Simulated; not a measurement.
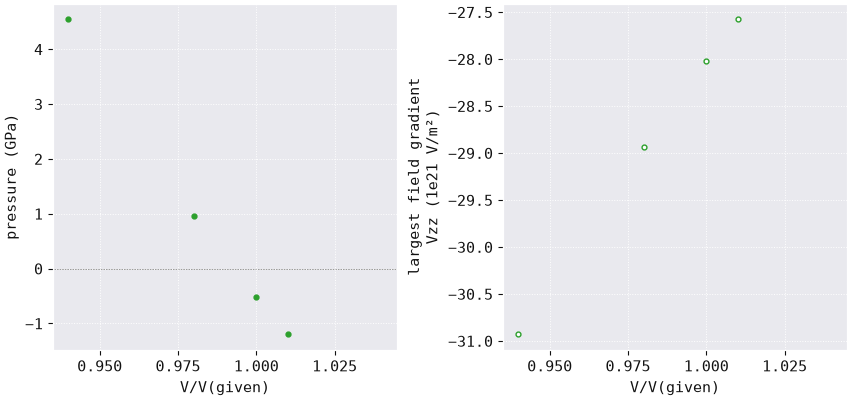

Plotted: pressure and largest field gradient Vzz against V/V(given) for HgF, space group I4/mmm (No. 139).

Cell as given: a = 6.033 Å, b = 6.033 Å, c = 6.033 Å, α = 144.69°, β = 144.69°, γ = 50.80°; 4 atoms.

Computed with an electronic-structure code: periodic Kohn-Sham DFT of a crystal at fixed atoms, scaled to the stated factor times the given cell; pressure positive in compression. Level: PBEsol, no spin-orbit coupling.

- method: frozen-core PAW
- relativity: scalar
- k mesh: 10×10×10
- occupations: Fermi–Dirac
- smearing width: 0.02 eV
- wave cutoff: 420 eV
- PAW set: soft_2

V(given) is 18.25 Å³/atom.

The point at V/V(given) 1.04 is left out of the plot. What does the calculation give there?

```
V/V(given)  pressure (GPa)  largest field gradient Vzz (1e21 V/m²)
      1.04          -2.980                                 -26.314
```

Keep in mind: PAW files made with PBE; field gradient without spin-orbit coupling on heavy atoms; no spin-orbit coupling on heavy atoms; the atomic fractions, and in a volume scan the shape, are frozen while scaling, which makes layered, chain and framework solids too stiff.

Cost: 5 timed runs behind this (inputs of 4 atoms) took 11 to 40 s of wall time each (median 11 s), on one thread of Arm Neoverse V2. Launch command: `dft run input.yaml --threads 1 --pin off --max-ram 4096MiB --backend cpu --events-out ev --progress --plain --runs-dir out`. The hosts were shared, and the program was a development build.
